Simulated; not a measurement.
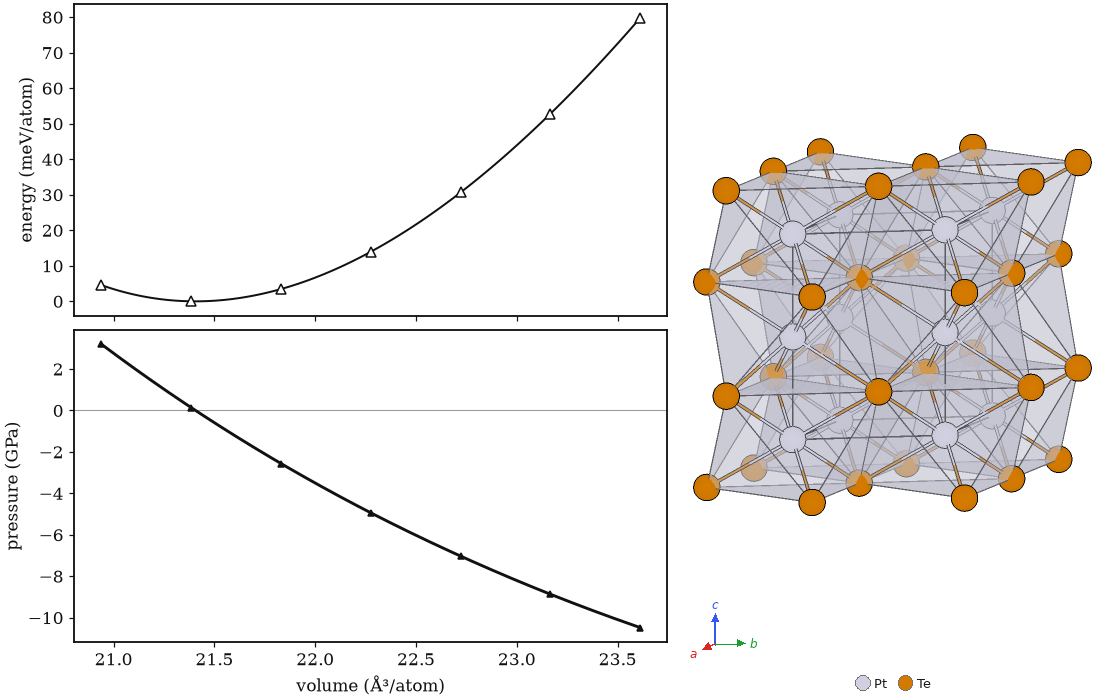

Caption: Energy and pressure against volume for TePt, space group P6_3/mmc (No. 194). The conventional cell is drawn beside the plot.

A third-order Birch–Murnaghan fit gives V0 = 21.41 Å³/atom, B0 = 137 GPa and B′ = 5.1. The energy is 4.56 meV/atom at volume 20.94 Å³/atom and 79.78 meV/atom at 23.61 Å³/atom; the lowest computed point is at volume 21.38 Å³/atom (0.01 meV/atom). The pressure falls from 3.20 GPa at volume 20.94 Å³/atom to −10.48 GPa at 23.61 Å³/atom, and changes sign near 21.41 Å³/atom.

How it was computed, with an electronic-structure code: plane-wave DFT, no spin polarisation; energies at scaled volumes of the given cell, shape and fractions fixed, counted from the fit's minimum, third-order Birch-Murnaghan fit. Level: PBEsol.

```tsv
setting	value
k mesh	7×7×5
occupations	Fermi–Dirac
smearing width	0.05 eV
potentials	built-in PAW
wave cutoff	420 eV
density cutoff	1680 eV
```

The given structure:
```cif
data_structure
_symmetry_space_group_name_H-M 'P 1'
_symmetry_Int_Tables_number 1
_cell_length_a 4.2629
_cell_length_b 4.2629
_cell_length_c 5.6618
_cell_angle_alpha 90.000
_cell_angle_beta 90.000
_cell_angle_gamma 120.000
_cell_volume 89.10
loop_
_atom_site_label
_atom_site_type_symbol
_atom_site_fract_x
_atom_site_fract_y
_atom_site_fract_z
_atom_site_occupancy
Pt1 Pt 0.00000 0.00000 0.00000 1
Pt2 Pt 0.00000 0.00000 0.50000 1
Te1 Te 0.33333 0.66667 0.25000 1
Te2 Te 0.66667 0.33333 0.75000 1
```

Caveats: spin-orbit coupling left out, heavy elements; the atomic fractions, and in a volume scan the shape, are frozen while scaling, which makes layered, chain and framework solids too stiff.

Run time: a run of the PBEsol equation of state behind this (4 atoms in its input) took 21 s (wall time) on one thread of Intel Xeon at 2.3 GHz. The host was shared with other jobs. The program was a development build.
